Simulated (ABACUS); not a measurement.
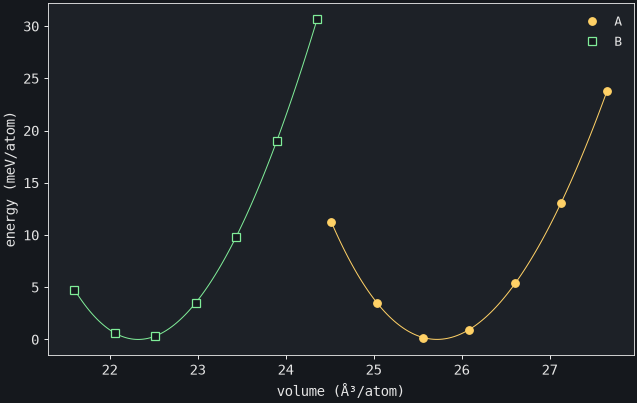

The figure compares two calculations of the energy against volume, each curve from its own zero. The first is for CaS, space group Fm-3m (No. 225).

The cell holds 2 atoms.

How it was computed, with ABACUS 3.10.1: DFT in plane waves or numerical atomic orbitals with pseudopotentials, no spin polarisation; energies at scaled volumes of the given cell, shape and fractions fixed, counted from the fit's minimum, third-order Birch-Murnaghan fit. Level: PBEsol.

- k mesh: 8×8×8
- occupations: Fermi–Dirac
- smearing width: 0.05 eV
- potentials: PseudoDojo NC SR 0.4.1 PBEsol standard
- wave cutoff: 925.2 eV
- density cutoff: 3701 eV
- program settings: basis pw

In the second, Ca is replaced by Pb on all its sites, which gives PbS in the same structure. The second calculation uses wave cutoff 857.159 eV.

> Which of A and B is the second calculation, and what did the change do?

A. The equilibrium volume rises from 22.32 to 25.72 Å³/atom (+15 %) and the bulk modulus falls from 61.6 to 59.3 GPa (−3.7 %).

For PbS, limits of the calculation: spin-orbit coupling left out, heavy elements.

V0 and the bulk modulus come from third-order Birch–Murnaghan fits.

Cost: 16 timed runs behind this (PBEsol equation of state; inputs of 2 atoms) took 5.3 to 96 s of wall time each (median 12 s), on 4 MPI ranks of Intel Xeon Platinum 8259CL (Skylake/Cascade Lake) or Intel Xeon Platinum 8488C (Sapphire Rapids). Launch command: `OMP_NUM_THREADS=1 mpirun -np 4 abacus > log`. The hosts were shared, so the times are rough.
